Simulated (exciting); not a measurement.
**Energy of Zr along an even scaling of the cell**

System: Zr (1 atom in the cell).
Method: Kohn-Sham DFT of a periodic cell, PBE, all-electron LAPW+lo, shipped species files, no spin polarisation (exciting sodium).

The 7 runs differ only in the geometry, by an even scaling of the cell at fixed fractional positions. The structure derives from an entry of the Crystallography Open Database.

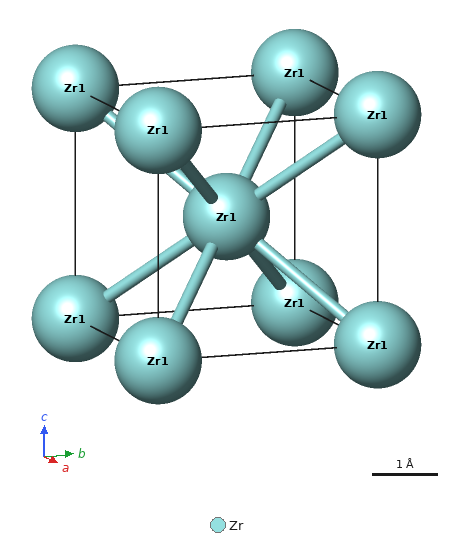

Figure 1. The structure of run 4 (ball-and-stick view of the cell 2 times as large as that of the calculation, set on its symmetry axes, seen slightly off an axis; atoms are numbered from 1 in the order of the input).

## Input of run 4
```
<input>
  <title>Zr</title>
  <structure speciespath="./" tshift="false">
    <crystal scale="1">
      <basevect>-3.420404285573 3.420404285573 3.420404285573</basevect>
      <basevect>3.420404285573 -3.420404285573 3.420404285573</basevect>
      <basevect>3.420404285573 3.420404285573 -3.420404285573</basevect>
    </crystal>
    <species speciesfile="Zr.xml" rmt="2.29">
      <atom coord="0.000000000000 0.000000000000 0.000000000000"/>
    </species>
  </structure>
  <groundstate do="fromscratch" ngridk="10 10 10" rgkmax="8" gmaxvr="14" lmaxapw="10" lmaxmat="10" lmaxvr="8" xctype="GGA_PBE" stype="Fermi Dirac" swidth="0.00183747" nempty="12" ValenceRelativity="iora*" epsengy="1e-06" epspot="1e-06" maxscl="80" tforce="true" outputlevel="normal"/>
</input>
```

Command:
```bash
OMP_NUM_THREADS=1 exciting_smp
```

Run 6 has the same physical settings and fractional positions; its lattice vectors (Å) are:
```
  -1.833819    1.833819    1.833819
   1.833819   -1.833819    1.833819
   1.833819    1.833819   -1.833819
```

## Results, with one run withheld

```csv
run,volume per atom (Å³),"free energy per atom, from the lowest run given (meV)"
1,22.296,1.89
2,22.770,0.00
3,23.245,2.56
4,23.719,10.59
5,24.193,23.10
6,24.668,?
7,25.142,58.75
```

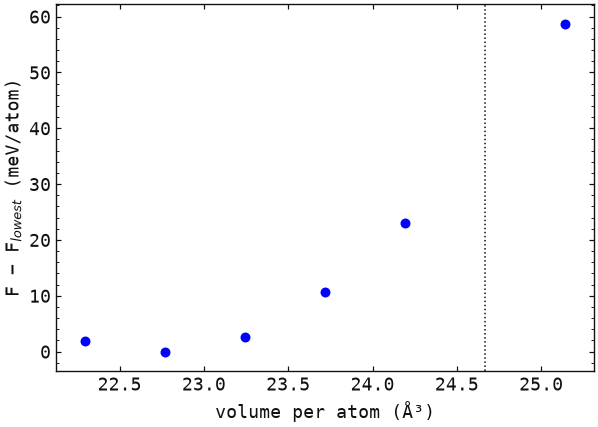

Figure 2. Free energy per atom of the runs given; the dotted line marks run 6.

Estimate the energy of run 6 from the others.

A cubic polynomial in V^(−2/3) (the Birch–Murnaghan form), fitted to the 6 runs given, misses them by at most 0.29 meV per atom. With x = V^(−2/3) − 0.12178 Å⁻², it reads F = 7.0121 − 5129 x + 8.9695e+05 x² + 1.8641e+05 x³ (meV per atom). At run 6 it gives 39.11 meV per atom, and the run itself gives 38.62. The fit has its minimum at 22.726 Å³ per atom, where V d²F/dV² gives 87.5 GPa: the bulk modulus at this level, since symmetry fixes the shape and the positions.

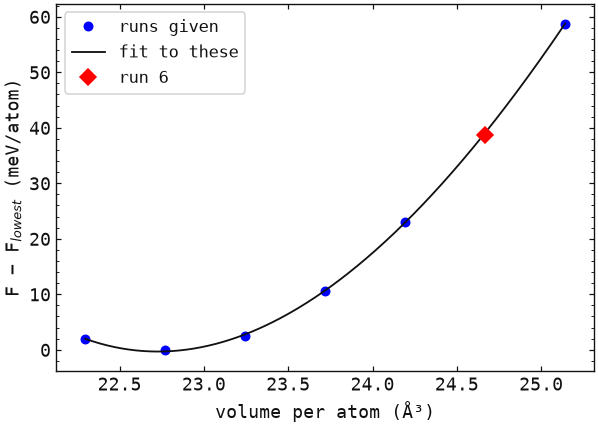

Figure 3. The fit and the withheld run.

## Some lines of the output (run 6)
```
[...]
 DOS at Fermi energy (states/Ha/cell)       :        52.66403799
 Absolute change in total energy   (target) :  0.163958E-04  ( 0.100000E-05)
 Total energy                               :     -3599.21015569
 DOS at Fermi energy (states/Ha/cell)       :        52.66409994
 Absolute change in total energy   (target) :  0.294768E-05  ( 0.100000E-05)
 Total energy                               :     -3599.21015495
 DOS at Fermi energy (states/Ha/cell)       :        52.66411463
 Absolute change in total energy   (target) :  0.745308E-06  ( 0.100000E-05)
 Total energy                               :     -3599.21015467
 Fermi energy                               :         0.32833440
 DOS at Fermi energy (states/Ha/cell)       :        52.66412104
 Absolute change in total energy   (target) :  0.282173E-06  ( 0.100000E-05)
 Total energy                               :     -3599.21015465
 DOS at Fermi energy (states/Ha/cell)       :        52.66412294
```

Wall times: PBE equation of state (6 runs), 20 to 27 s each; PBE single point, 28 s. They ran on one thread of Intel Xeon Platinum 8488C (Sapphire Rapids). Each time covers all that its run computed. The hosts were shared, so the times are rough.
